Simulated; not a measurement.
Cell and atoms:

```
Mn Se
1.0
     5.93367    0.00000    0.00000
     0.00000    5.93367    0.00000
     0.00000    0.00000    5.93367
Mn Se
4 4
Direct
  0.00000 0.00000 0.00000
  0.00000 0.50000 0.50000
  0.50000 0.00000 0.50000
  0.50000 0.50000 0.00000
  0.25000 0.25000 0.25000
  0.25000 0.75000 0.75000
  0.75000 0.25000 0.75000
  0.75000 0.75000 0.25000
```

What would you see if this were drawn?

Answer. Chemical formula MnSe. The structure has F-43m (No. 216) symmetry and a face-centred cubic lattice. Its structure type: zinc blende (sphalerite type). With Z = 4, the cell contains 4 Mn, 4 Se. The neighbours of Mn are four Se in a tetrahedral arrangement at 2.57 Å. The coordination shell of Se holds four Mn in a tetrahedral arrangement at 2.57 Å. The bonds build a three-dimensional framework.

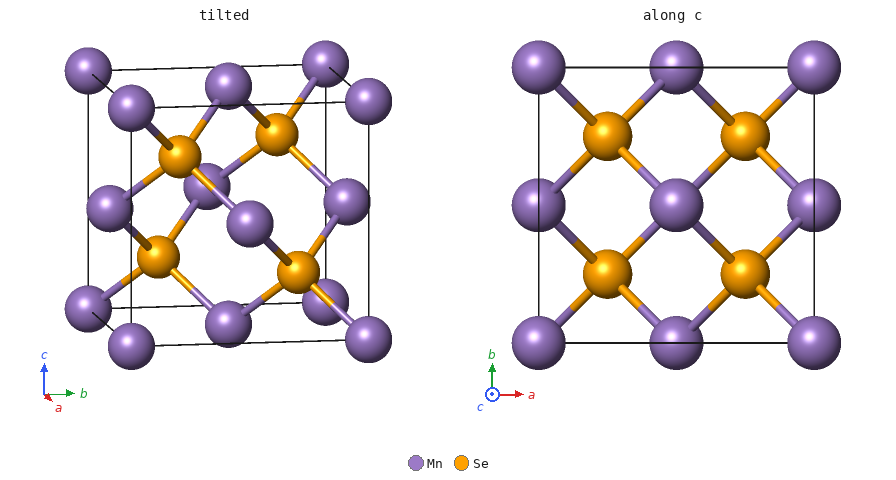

This ball-and-stick model is shown slightly off an axis and along the c axis. Atoms at the boundary of the conventional unit cell (the box) are drawn once for each face, edge or corner they touch. Colours: manganese light purple, selenium orange.

Source of the structure: a structure as deposited in the Crystallography Open Database, with elements exchanged, so it need not be a known form of the compound. It was relaxed with DFT PBE, scalar-relativistic, plane waves, PAW.

The PBE cell relaxation behind this (2 atoms in its input) took 95 s (wall time) on one thread (processor not recorded). The program was a development build.
